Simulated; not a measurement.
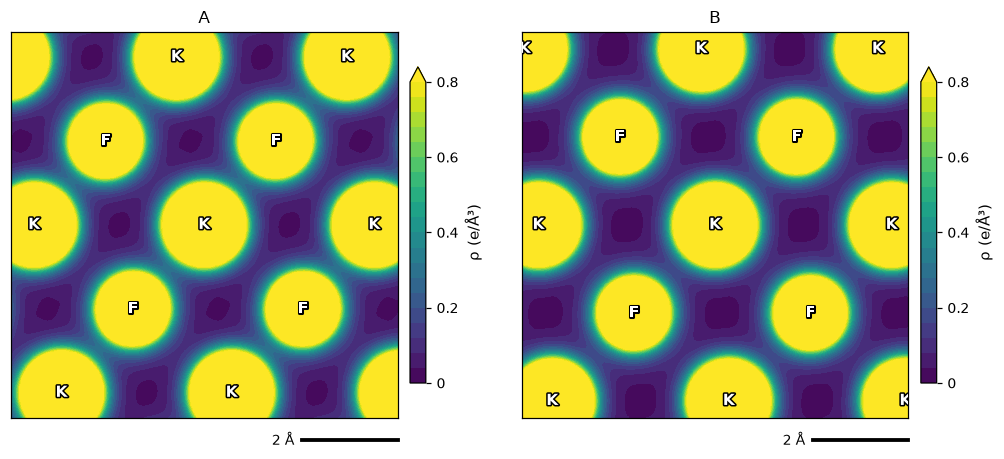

KF. The valence electron density of two cells that differ in size and shape, on the (011) plane of each (indices in the axes of the calculation cell), at one length scale and on one colour scale; one has 18.1 and the other 19.7 Å³ an atom.

Theory: DFT PBE, scalar-relativistic, plane waves, PAW.

The larger cell:

```cif
data_structure
_symmetry_space_group_name_H-M 'P 1'
_symmetry_Int_Tables_number 1
_cell_length_a 3.6923
_cell_length_b 3.8338
_cell_length_c 3.9697
_cell_angle_alpha 56.447
_cell_angle_beta 59.917
_cell_angle_gamma 63.635
_cell_volume 39.42
loop_
_atom_site_label
_atom_site_type_symbol
_atom_site_fract_x
_atom_site_fract_y
_atom_site_fract_z
_atom_site_occupancy
K1 K 0.00000 0.00000 0.00000 1
F1 F 0.50000 0.50000 0.50000 1
```

The smaller cell: a = 3.557 Å, b = 3.704 Å, c = 3.970 Å, α = 55.11°, β = 58.65°, γ = 66.24°.

### Which is the denser cell? Describe the effect of the change.

Panel A is the smaller cell, by 8 % in volume. From the larger cell to the smaller, the shortest K–F contact goes from 2.51 to 2.30 Å, and the density at its midpoint from 0.18 to 0.29 e/Å³; the pressure goes from 1.6 to 8 GPa; the Kohn–Sham gap goes from 5.8 eV to 5.7 eV.

Time and hardware: of two timed runs behind this (PBE single point; inputs of 2 atoms), the shorter took 1.8 s of wall time and the longer 2 s, on one thread of Intel Xeon 6975P-C (Granite Rapids). Launch command: `dft run input.yaml --threads 1 --pin off --max-ram 2048MiB --backend cpu --events-out ev --progress --plain --runs-dir out`. The hosts were shared with other jobs. The program was a development build.
